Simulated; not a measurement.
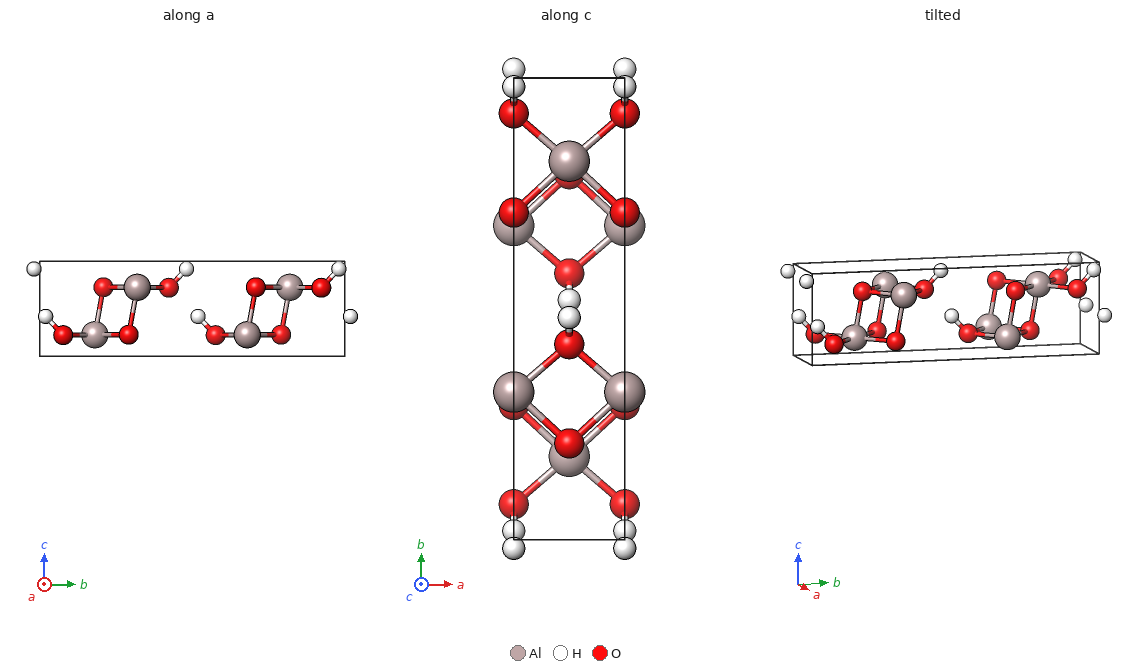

Ball-and-stick drawing of the structure, looking along the a axis, along the c axis and slightly off an axis. The lines enclose the conventional unit cell; boundary atoms appear with their images.

The box has a = 2.876 Å, b = 11.959 Å, c = 3.722 Å, α = 90.00°, β = 90.00°, γ = 90.00°.

### Read off the composition.

AlHO$_{2}$. The cell holds 4 Al, 4 H, 8 O, counting shared atoms by their share.

### Identify the Bravais lattice.

Base-centred orthorhombic.

### What lies around H?

Each H has one O at about 1.0 Å.

Starting structure: a structure as deposited in the Crystallography Open Database. Relaxation method: unnamed code, DFT, PBE-D3(BJ), plane waves, PAW.

Run time: the PBE-D3(BJ) relaxation behind this (8 atoms in its input) took 35 s of wall time on 4 threads of Arm Neoverse V1, with a peak memory of 0.46 GiB. The host was shared, and the program was a development build.
